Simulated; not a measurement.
Given this structure:

```yaml
crystal:
  lattice:
    - [4.16989, 0.00000, 0.00000]
    - [-2.08495, 3.61123, 0.00000]
    - [0.00000, 0.00000, 4.98076]
  atoms:
    - { symbol: Sr, position: [0.00000, 0.00000, 0.00000] }
    - { symbol: Ga, position: [0.33333, 0.66667, 0.54940] }
    - { symbol: H, position: [0.33333, 0.66667, 0.90310] }
    - { symbol: Si, position: [0.66667, 0.33333, 0.44440] }
```

Q: Give a crystallographic description of this input.

A: Its composition is SrGaSiH. It is primitive hexagonal, space group P3m1 (No. 156). In the cell are 1 Sr, 1 Ga, 1 Si, 1 H, which makes 1 formula unit. About every Ga there are three Si and one H in a distorted tetrahedral arrangement (2.46 Å to Si, 1.76 Å to H). The H atoms are each bonded to three Sr and one Ga in a distorted tetrahedral arrangement (2.46 Å to Sr, 1.76 Å to Ga). Each Si atom is coordinated by six Sr and three Ga (3.27 to 3.67 Å to Sr, 2.46 Å to Ga). With all bonds counted the structure is a three-dimensional framework. Leaving out the bonds to Sr, what remains is GaSiH layers parallel to (001).

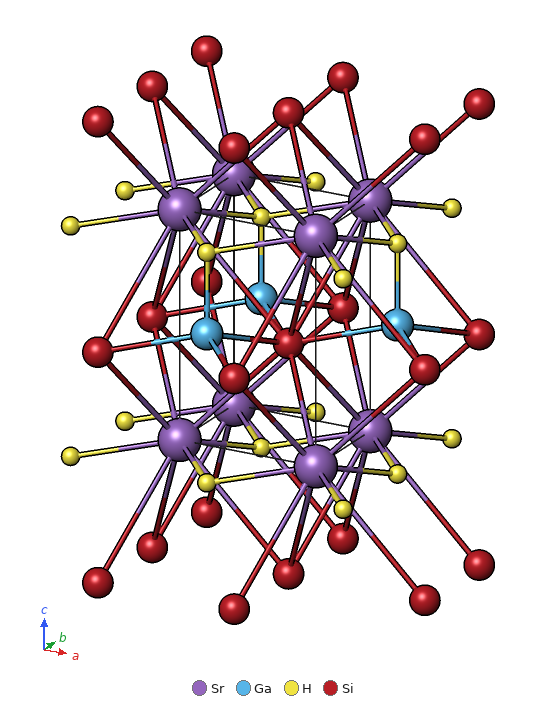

The structure above is drawn in ball-and-stick style and viewed slightly off an axis. Lines trace the edges of the conventional unit cell. Neighbours across the faces are drawn wherever a bond reaches them. Colours: strontium purple, gallium blue, silicon red, hydrogen yellow.

Origin: a structure as deposited in the Crystallography Open Database, scaled to 98.7 % of the listed volume; unrelaxed. A calculation with the program used it as input.

Time and hardware: the run behind this (4 atoms in its input) took 74 s of wall time on 2 threads (processor not recorded). The program was a development build.
